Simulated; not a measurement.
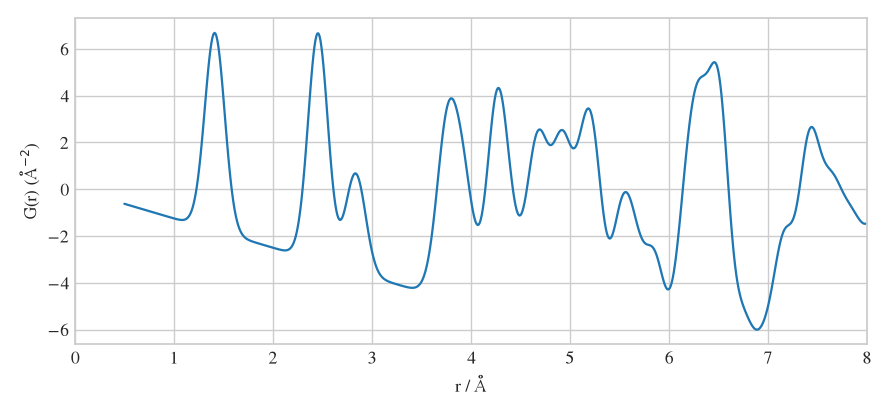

Simulated neutron pair distribution function, G(r) = R(r)/r − 4πρ₀r, summed over the atomic distances of the structure with each pair weighted by the product of the tabulated coherent neutron scattering lengths (natural isotope mix where the element has one); every distance is a Gaussian of σ = 0.10 Å. No termination ripples are included.

Candidate structures:

A. 
```cif
data_structure
_symmetry_space_group_name_H-M 'R-3m:H'
_symmetry_Int_Tables_number 166
_cell_length_a 2.4589
_cell_length_b 2.4589
_cell_length_c 23.0180
_cell_angle_alpha 90.000
_cell_angle_beta 90.000
_cell_angle_gamma 120.000
_cell_volume 120.52
loop_
_atom_site_label
_atom_site_type_symbol
_atom_site_symmetry_multiplicity
_atom_site_Wyckoff_symbol
_atom_site_fract_x
_atom_site_fract_y
_atom_site_fract_z
_atom_site_occupancy
C1 C 6 c 0.66667 0.33333 0.25411 1
C2 C 6 c 0.00000 0.00000 0.25410 1
```

B. 
```
C
1.0
     2.52170    0.00000    0.00000
    -1.26085    2.18386    0.00000
     0.00000    0.00000   16.55284
C
16
Direct
  0.00000 0.00000 0.95329
  0.66667 0.33333 0.29741
  0.33333 0.66667 0.79741
  0.66667 0.33333 0.20259
  0.33333 0.66667 0.07788
  0.33333 0.66667 0.32877
  0.33333 0.66667 0.42212
  0.66667 0.33333 0.67123
  0.33333 0.66667 0.70259
  0.00000 0.00000 0.45329
  0.00000 0.00000 0.04671
  0.33333 0.66667 0.17123
  0.66667 0.33333 0.82877
  0.00000 0.00000 0.54671
  0.66667 0.33333 0.57788
  0.66667 0.33333 0.92212
```

Origins: A, the geometry relaxed with DFT PBEsol, scalar-relativistic, plane waves, PAW; B, coordinates from a relaxation with DFT PBE, scalar-relativistic, plane waves, PAW.

**From which structure was the curve computed?**

Candidate A, C, R-3m (first clear peaks at 1.41 Å (C–C) and 2.46 Å (C–C)). B would give first clear peaks at 1.54 Å (C–C) and 2.52 Å (C–C).

Wall-clock times: PBE cell relaxation (16 atoms), 44 s; PBEsol cell relaxation (4 atoms), 4.8 min. They ran on one thread (processor not recorded). Each time covers all that its run computed. The program was a development build.
